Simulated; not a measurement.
## Electronic structure of CoO in real space

The calculation's input:

```
crystal:
  lattice:
    - [3.2397248551, 0.0, 0.0]
    - [-1.6198624276, 2.8056840258, 0.0]
    - [0.0, 0.0, 5.2975164125]
  atoms:
    - { symbol: Co, position: [0.3333333333, 0.6666666667, 0.50336241], spin: 2.0 }
    - { symbol: Co, position: [0.0, 0.0, 0.00347414], spin: 2.0 }
    - { symbol: O, position: [0.3333333333, 0.6666666667, 0.8715556] }
    - { symbol: O, position: [0.0, 0.0, 0.37160885] }
hamiltonian:
  xc: lda
  pseudopotentials: { kind: paw }
magnetization:
  spin_polarized: true
kpoints:
  mp_grid: { grid: [10, 10, 5] }
scf:
  occupations: { method: fermi_dirac, width: 0.05 }
output:
  forces: true
  stress: true
  eigenvalues: true
  write_density: true
  write_potential: true
  elf: true
  volumetric_format: npy
```

Run with:

```sh
dft run input.yaml --threads 2 --pin off --max-ram 5632MiB --backend cpu --events-out ev --progress --plain --runs-dir out
```

Below, planes, directions and counts refer to the cell of the magnetic structure (a = 3.24 Å, b = 3.24 Å, c = 5.30 Å, α = 90.00°, β = 90.00°, γ = 120.00°).

Space group P6₃mc (the run itself found P3m1); a cell that goes back to a database of computed crystals (as listed there, or changed since), not necessarily the ambient phase; computed pressure about −21 GPa in this cell; the program warned that a starting moment wasn't kept; spin-polarised.

Computed with Kohn-Sham DFT of a periodic cell, LDA, built-in PAW.

Core electrons are frozen (PAW), and the valence fields are smoothed inside the atomic spheres.

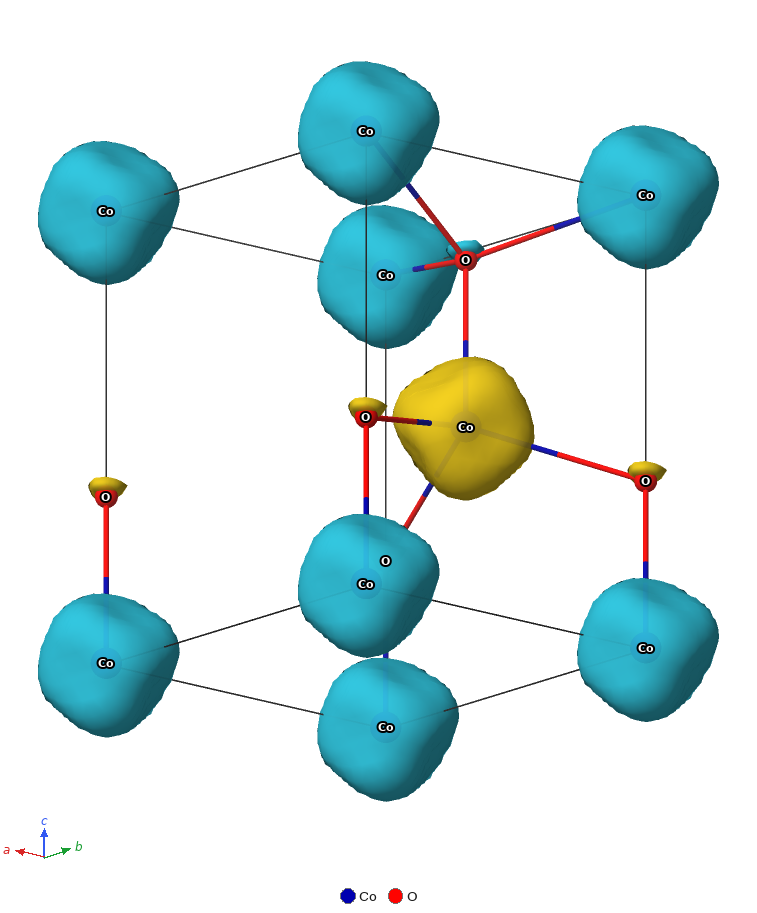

Figure 1. Isosurfaces of the spin density at +0.3 (yellow) and −0.3 e/Å³ (cyan), seen at an oblique angle. Sticks mark near contacts.

### Where is the spin, and how is it ordered?

The largest spin moments sit on Co: +2.1 μB and −2.1 μB in one cell of 4 atoms, with smaller moments on other sites: O (±0.16 μB): antiferromagnetic in this solution, which needn't be the ground state, with some nearest magnetic neighbours parallel and some opposed. The cell of the calculation (4 atoms) carries 0.0 μB of net spin moment.

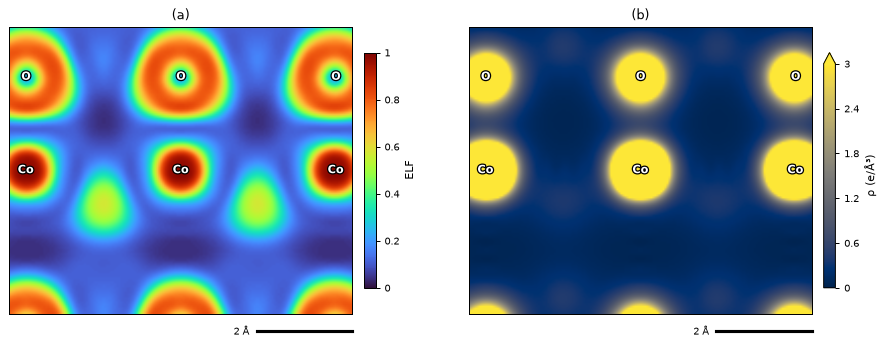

Figure 2. (a) electron localisation function; (b) valence pseudo-density on the (100) plane of the cell of the magnetic structure.

### Interpret the plot.

- The plane passes through Co and O nuclei.
- Atoms just off the plane (Co, 0.9 Å away and O, 0.9 Å away) can leave unmarked features too.
- Co–O (1.95 Å): ρ at the midpoint is about 0.67 e/Å³; the ELF peaks at about 0.85 in the valence shell of O, 0.6 Å from its nucleus, and is about 0.20 at the midpoint: no localised pair shows between them.
- Between the atoms the lowest density in this plane is 0.03 e/Å³.
- The features right at Co lie inside the PAW spheres, where the map follows smoothed inner orbitals and isn't to be read closely.

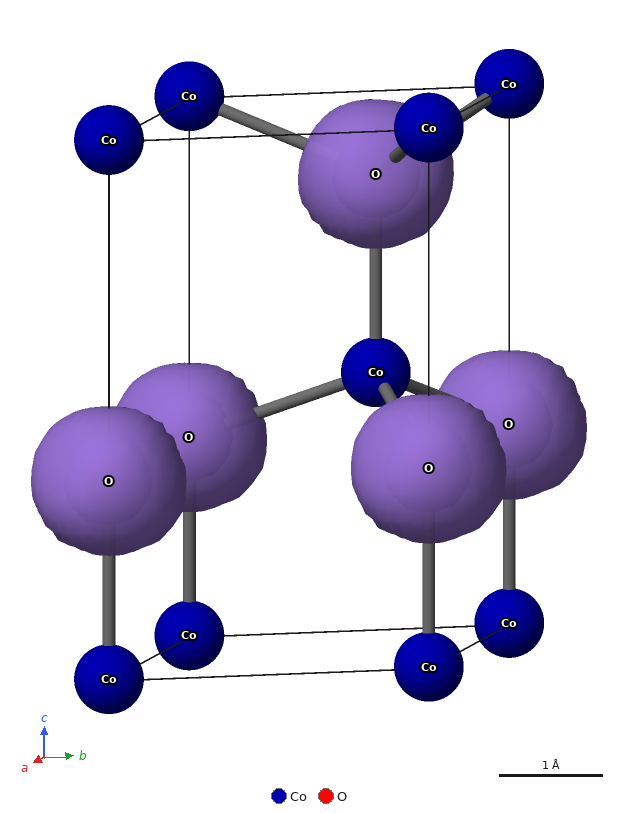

Figure 3. Isosurface of the ELF at 0.75 (purple), seen slightly off an axis. Core shells and regions of very low density are left out. Sticks mark near contacts.

### What do the ELF domains correspond to?

The ELF exceeds this value in two regions wrapped around O (the valence shell of each), counted in one cell of 4 atoms. Any copies at cell faces, edges or corners count once. Along the contacts the grid gives the following. Co–O (2.00 Å): the ELF peaks at about 0.85 in the valence shell of O, 0.6 Å from its nucleus, and is about 0.15 at the midpoint: no localised pair shows between them.

### Does the calculation give a band gap?

It has no gap at the Fermi level in this calculation; for some compounds with open d or f shells that is a failure of the functional, or of the magnetic order tried, and not a property.

Timing: a run of the LDA single point behind this (4 atoms in its input) took 28 s on 2 threads of Arm Neoverse V1, with a peak memory of 0.44 GiB. The host was shared with other jobs. The program was a development build.
